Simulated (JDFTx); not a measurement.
# Energy of RuSi along an even scaling of the cell

System: RuSi (Pm-3m, 2 atoms in the cell).
Method: Kohn-Sham DFT of a periodic cell, PBEsol, PseudoDojo-SR-PBEsol-0.4.1-standard, no spin polarisation (JDFTx 1.7.0 (patched build)).

The 7 runs differ only in the geometry, by an even scaling of the cell at fixed fractional positions. The structure derives from a Materials Project entry.

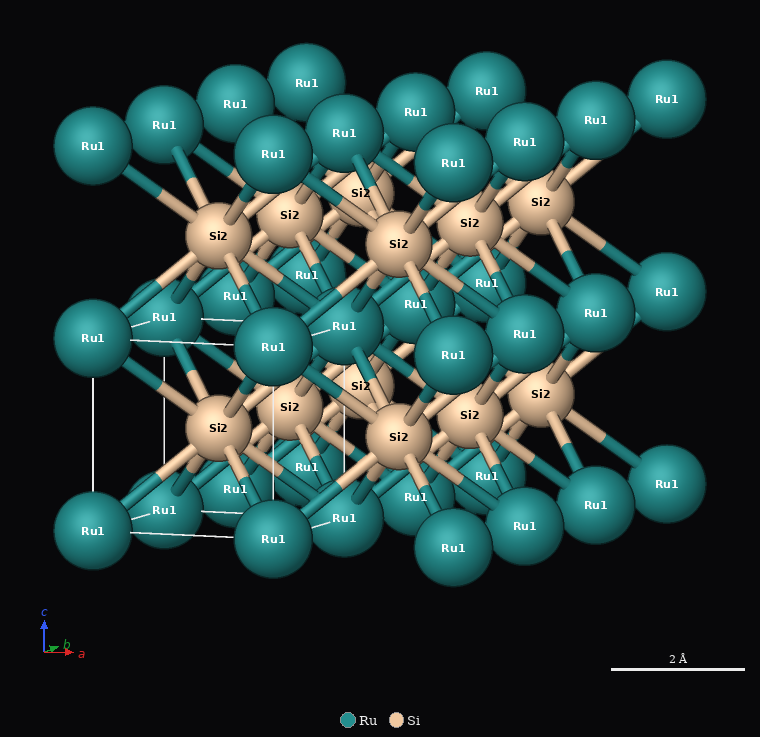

Figure 1. The structure of run 4 (ball-and-stick view of the cell of the calculation, repeated 2 × 3 × 2, seen slightly off an axis; atoms are numbered from 1 in the order of the input). An atom can appear more than once, as a periodic image.

## Input of run 4
```
lattice \
    5.5106758377     0.0000000000     0.0000000000 \
    0.0000000000     5.5106758377     0.0000000000 \
    0.0000000000     0.0000000000     5.5106758377
coords-type Lattice
ion Ru     0.0000000000     0.0000000000     0.0000000000 1
ion Si     0.5000000000     0.5000000000     0.5000000000 1

ion-species pseudo/Ru.upf
ion-species pseudo/Si.upf
elec-cutoff 42 336
elec-ex-corr gga-PBEsol
kpoint-folding 9 9 9
elec-smearing Fermi 0.0018374661
elec-n-bands 16
electronic-SCF nIterations 100 energyDiffThreshold 1e-09
electronic-minimize nIterations 30 energyDiffThreshold 1e-7
forces-output-coords Cartesian

dump-name run.$VAR
dump End Ecomponents EigStats BandEigs Kpoints Forces Stress ElecDensity Dtot KEdensity
```

Command:
```bash
jdftx -c 1 -i SiRu.in -o SiRu.out
```

Lattice vectors (Å) and fractional positions of run 4:
```
   2.916124    0.000000    0.000000
   0.000000    2.916124    0.000000
   0.000000    0.000000    2.916124
Ru  0.000000  0.000000  0.000000
Si  0.500000  0.500000  0.500000
```

Run 6 differs from it as follows:
```diff
-    5.5106758377     0.0000000000     0.0000000000 \
-    0.0000000000     5.5106758377     0.0000000000 \
-    0.0000000000     0.0000000000     5.5106758377
+    5.5831930463     0.0000000000     0.0000000000 \
+    0.0000000000     5.5831930463     0.0000000000 \
+    0.0000000000     0.0000000000     5.5831930463
```

## Results, with one run withheld

| run | volume per atom (Å³) | free energy per atom, from the lowest run given (meV) | pressure (GPa) |
| --- | --- | --- | --- |
| 1 | 11.655 | 36.71 | 18.01 |
| 2 | 11.903 | 14.38 | 10.91 |
| 3 | 12.151 | 2.47 | 4.51 |
| 4 | 12.399 | 0.00 | −1.28 |
| 5 | 12.647 | 6.01 | −6.47 |
| 6 | 12.895 | ? | ? |
| 7 | 13.143 | 40.02 | −15.25 |

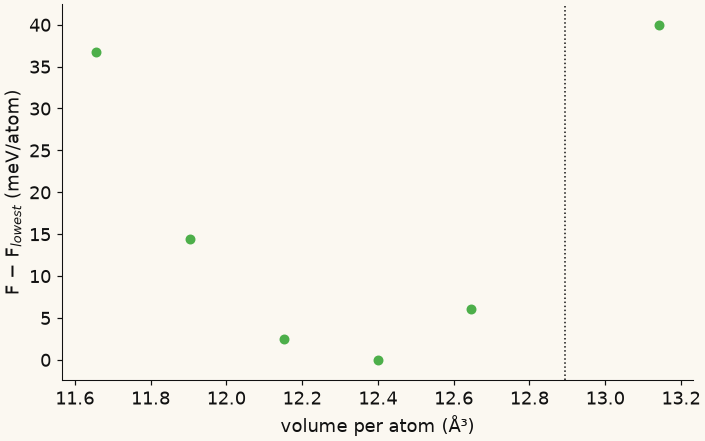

Figure 2. Free energy per atom of the runs given; the dotted line marks run 6.

Fit the runs given and predict run 6.

A cubic polynomial in V^(−2/3) (the Birch–Murnaghan form), fitted to the 6 runs given, misses them by at most 0.02 meV per atom. With x = V^(−2/3) − 0.18767 Å⁻², it reads F = −0.068449 + 608.67 x + 6.8865e+05 x² + 5.4909e+05 x³ (meV per atom). At run 6 it gives 19.59 meV per atom, and the run itself gives 19.62. The slope of the fit gives a pressure −dF/dV of −11.07 GPa there, and the run prints −11.10 GPa. The fit has its minimum at 12.344 Å³ per atom, where V d²F/dV² gives 278 GPa: the bulk modulus at this level, since symmetry fixes the shape and the positions.

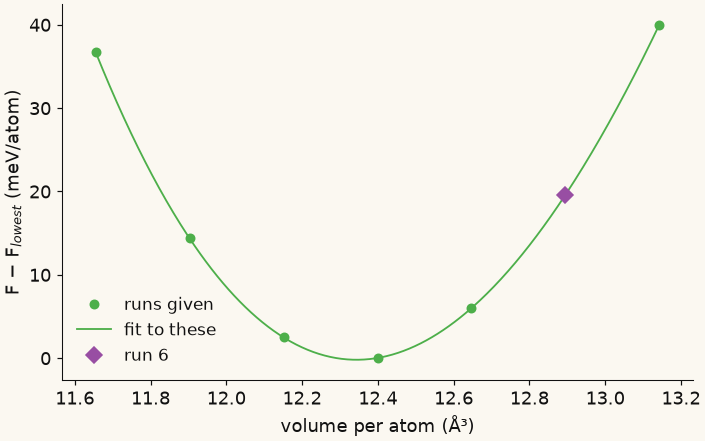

Figure 3. The fit and the withheld run.

## Some lines of the output (run 6)
```
[...]
unit cell volume = 174.04
     Etot =      -99.3018891004346074
        F =      -99.3020078474121135
	HOMO-LUMO gap: +0.006532
	Optical gap  : +0.020681 at state 33 ( [ +0.333333 +0.444444 +0.444444 ] spin 0 )
```

Timing: 7 timed runs behind this (PBEsol equation of state; inputs of 2 atoms) needed 32 to 57 s of wall time each (median 55 s), on one thread of Arm Neoverse V1. The hosts were shared with other jobs.
